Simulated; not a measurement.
**A series of single points on TiAl**

System: TiAl (P-6m2, 2 atoms in the cell).
Method: DFT r2SCAN, scalar-relativistic, plane waves, PAW, no spin polarisation.

The 5 runs differ only in the geometry, by a strain of the cell at fixed fractional positions. Against run 3, the strain is εzz = η. The structure derives from a Materials Project entry.

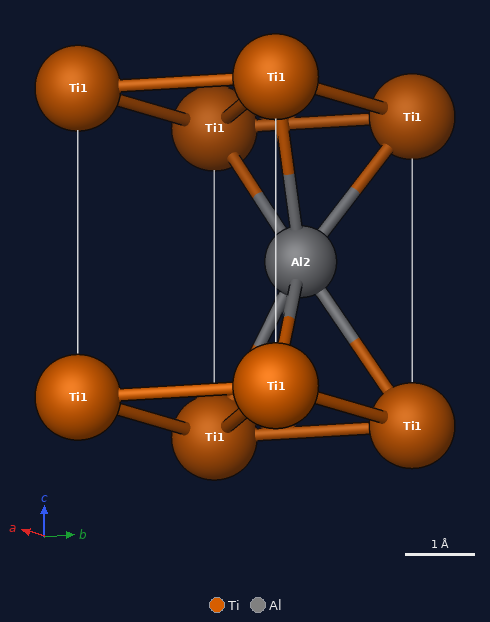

Figure 1. The structure of run 3 (ball-and-stick view of the cell of the calculation, seen at an oblique angle; atoms are numbered from 1 in the order of the input).

### Input of run 3
```yaml
crystal:
  lattice:
    - [2.9532800997, 0.0, 0.0]
    - [-1.4766400498, 2.5576155908, 0.0]
    - [0.0, 0.0, 4.678083]
  atoms:
    - { symbol: Ti, position: [0.0, 0.0, 0.0] }
    - { symbol: Al, position: [0.3333333333, 0.6666666667, 0.5] }
basis:
  ecutwfc: 500
kpoints:
  mp_grid: { grid: [18, 18, 10] }
hamiltonian:
  xc: r2scan
scf:
  occupations: { method: gaussian, width: 0.15 }
output:
  forces: true
  stress: true
  eigenvalues: true
```

Command:
```bash
dft run input.yaml --threads 1 --pin off --max-ram 2560MiB --backend cpu --events-out ev --progress --plain --runs-dir out
```

Run 2 differs from it as follows:
```diff
-    - [0.0, 0.0, 4.678083]
+    - [0.0, 0.0, 4.607911755]
```

### Results, with one run withheld

| run | strain parameter η (%) | free energy per atom, from the lowest run given (meV) | pressure (GPa) |
| --- | --- | --- | --- |
| 1 | −3.0000 | 0.00 | −3.23 |
| 2 | −1.5000 | ? | ? |
| 3 | 0.0000 | 8.85 | −6.58 |
| 4 | 1.5000 | 20.75 | −8.01 |
| 5 | 3.0000 | 37.10 | −9.29 |

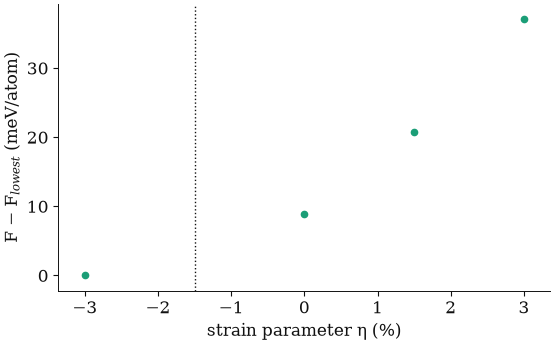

Figure 2. Free energy per atom of the runs given; the dotted line marks run 2.

Estimate the energy of run 2 from the others.

A quadratic polynomial in the coordinate, fitted to the 4 runs given, misses them by at most 0.12 meV per atom. With x = η − 0.3750, it reads F = 11.41 + 6.9953 x + 1.0697 x² (meV per atom). At run 2 it gives 2.05 meV per atom, and the run itself gives 1.81. The fit has its minimum at η = −2.8947 %.

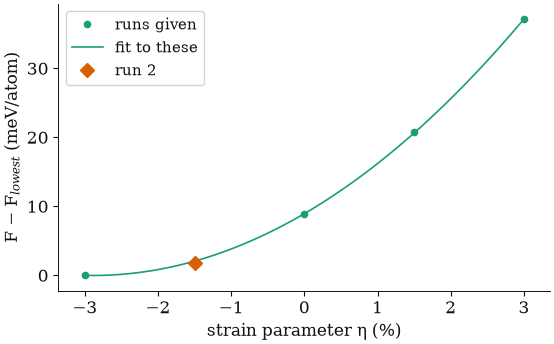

Figure 3. The fit and the withheld run.

### Output, shortened to warnings, some set-up lines, iterations and results (run 2)
```
Basis set: ecut = 500 eV, 881 PW (Γ), exchange–correlation on 96×96×144 points (64 copies of the dense FFT grid, shifted against one another)
Symmetry: 12 space group operations
k-points: 222 of 3240 (time reversal used)
Initial density: superposition of atomic densities (neutral atoms: chi_scale 0, normalization atom), corrected by the library's trained network
[...]
SCF iter   1: F=—  HF=-3045.300093 eV  |F-HF|=—  |Δ(HF+E_count)|=         —  Δρ=1.76e-2  dr2=1.41e-1  dr2_τ=1.25e-2  ethr=1.77e-3  ⟨swp⟩=5.0  Hψ=13512  notcnv=0
SCF iter   2: F=—  HF=-3045.303405 eV  |F-HF|=—  |Δ(HF+E_count)|=   3.31e-3  Δρ=3.98e-3  dr2=4.29e-3  dr2_τ=1.90e-3  ethr=9.38e-4  ⟨swp⟩=3.0  Hψ=6708  notcnv=0  defer=41
SCF iter   3: F=—  HF=-3045.304076 eV  |F-HF|=—  |Δ(HF+E_count)|=   6.72e-4  Δρ=1.93e-3  dr2=9.41e-4  dr2_τ=7.78e-5  ethr=2.86e-5  ⟨swp⟩=2.1  Hψ=3423  notcnv=0  defer=41
SCF iter   4: F=—  HF=-3045.304758 eV  |F-HF|=—  |Δ(HF+E_count)|=   6.82e-4  Δρ=1.31e-3  dr2=1.26e-3  dr2_τ=4.05e-5  ethr=6.27e-6  ⟨swp⟩=2.0  Hψ=3421  notcnv=0  defer=41
SCF iter   5: F=—  HF=-3045.304621 eV  |F-HF|=—  |Δ(HF+E_count)|=   1.37e-4  Δρ=3.17e-4  dr2=4.08e-5  dr2_τ=1.63e-6  ethr=6.27e-6  ⟨swp⟩=2.1  Hψ=3141  notcnv=0  defer=41
SCF iter   6: F=—  HF=-3045.304629 eV  |F-HF|=—  |Δ(HF+E_count)|=   8.19e-6  Δρ=4.79e-5  dr2=7.87e-7  dr2_τ=5.38e-8  ethr=2.72e-7  ⟨swp⟩=2.3  Hψ=3344  notcnv=0  defer=41
SCF iter   7: F=-3045.304629 eV  HF=-3045.304629 eV  |F-HF|=5.23e-10  |Δ(HF+E_count)|=   2.22e-7  Δρ=5.12e-6  dr2=5.13e-9  dr2_τ=3.73e-10  ethr=6.67e-10  ⟨swp⟩=5.6  Hψ=11614  …
SCF 1 converged in 7 iterations: F = -3045.304629 eV  dr2 = 5.13e-9
SCF converged after 7 iterations
Free energy (F): -3045.304629 eV
Harris-Foulkes:  -3045.304629 eV  (|F-HF|=5.23e-10)
Internal energy: -3045.276421 eV  (E = F + TS)
E sigma→0 (E₀):  -3045.290525 eV
Entropy (-TS):   -0.028208 eV (-14.104 meV/atom)
Fermi energy:    9.838605 eV
--- Per-component energies (eV) ---
  E_band       = -193.405145
  E_kinetic    = 293.603508
  E_local      = -1151.446028  (includes V_loc(G=0)·N_el)
  E_nonlocal   = 16.867564
  E_hartree    = 491.716718
  E_xc         = -129.075617
  E_vxc        = -163.066087  (∫ρ·V_xc dr)
  E_paw        = -1529.617063  (= ΣΔE_a)
  E_vpaw       = -183.057696  (= ΣTr[D̂ρ^β])
  E_aug_tail   = 0.000092  (compensation charges beyond the density's cutoff)
  E_vtau       = 10.261783  (kinetic-family band-sum trace: ∫τ·v_τ [+ j·A + Jᵃ·Aᵃ] dr)
  E_ewald      = -1037.012030
  E_core_change = -0.313565  (= ΣΔE_core)
  E_smearing   = -0.028208  (= −TS)
  E_closure    = 0.000000  (closes the sum)
  Σ components = -3045.304629   (vs F -3045.304629, Δ=0.00e0)
--- Forces (eV/Å), atoms counted from 1 ---
  atom   1  Ti    -0.00000000    -0.00000000     0.00000000
  atom   2  Al     0.00000000     0.00000000     0.00000000
  max |Σ_I F_I| component: 3.06e-17 eV/Å
--- Stress (GPa, compression-positive) ---
       -6.125801      -0.000000       0.000000
       -0.000000      -6.125801       0.000000
        0.000000       0.000000      -2.715633
  P = ⅓ Tr σ = -4.9891 GPa (-49.891 kbar)
```

Cost: 5 timed runs behind this (r2SCAN single point; inputs of 2 atoms) needed 30 to 36 s of wall time each (median 34 s), on one thread of Intel Xeon at 2.5 GHz (Skylake/Cascade Lake). The hosts were shared, so the times are rough. The program was a development build.
